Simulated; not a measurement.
Start from this file.

```xyz
5
Lattice="4.0986 0.0000 0.0000 2.0493 3.5495 0.0000 0.1495 0.0000 4.9821" Properties=species:S:1:pos:R:3 pbc="T T T"
Al    0.0000    0.0000    0.0000
Al    4.1963    2.3662    3.2307
Al    2.1011    1.1833    1.7514
Cu    4.1268    2.3665    0.7852
Cu    2.1705    1.1830    4.1969
```

Interpret the file: composition, symmetry and coordination.

Answer. The structure is one of Al$_{3}$Cu$_{2}$. It is primitive triclinic, space group P-1 (No. 2). Counting shared atoms by their share gives 3 Al, 2 Cu, or 5 atoms.

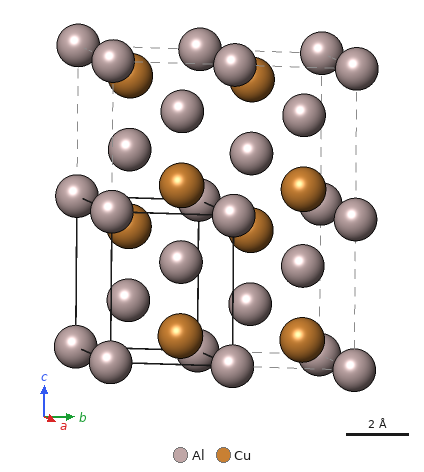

Spheres-only drawing of the structure, looking slightly off an axis. Solid lines give the conventional unit cell, repeated here 1×2×2 times. Colours: aluminium light grey, copper orange.

It goes back to a structure listed in the Materials Project. Later steps of the study changed the cell or its atoms. The atoms were relaxed in a fixed cell with the program, DFT PBEsol, scalar-relativistic, plane waves, PAW.

Cost: the PBEsol relaxation behind this (5 atoms in its input) needed 44 s of wall time on one thread of AMD EPYC 9R45 (Zen 5), with a peak memory of 1.1 GiB. The host was shared, and the program was a development build.
